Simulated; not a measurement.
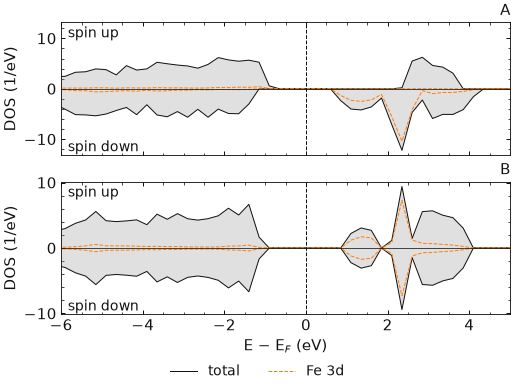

Spin-resolved densities of states of NbFeO$_{4}$, space group P2/c, 12 atoms in the cell, a database entry, rescaled, in two magnetic states on the same cell (spin down negative; each from its own Fermi level). Level of theory: DFT with PBE, PAW plane waves, U = 7.72 eV, J = 0.81 eV on Fe d, spin-polarised, 4×3×4 k mesh, 420 eV cutoff, cold smearing of 0.11 eV.

Q: Which panel is which state: antiferromagnetic and ferromagnetic?

A: A is ferromagnetic (net moment 10.0 μB, local moments 10.0 μB in all, gap 1.73 eV); B is antiferromagnetic (net moment 0.0 μB, local moments 9.3 μB in all, gap 2.11 eV). Unequal spin channels mark a net moment; equal ones mean that moments cancel or are absent.

Q: Which of these states is lowest in energy?

A: The two lowest lie within 5 meV an atom, the antiferromagnetic one lower, which is too close to call at this level.

The atoms aren't at rest in this cell (largest force 1.3 eV/Å), so the relaxed material can differ.

Of two timed runs behind this (inputs of 12 atoms), the shorter took 47 s of wall time and the longer 72 s, on 2 threads (processor not recorded). The program was a development build.
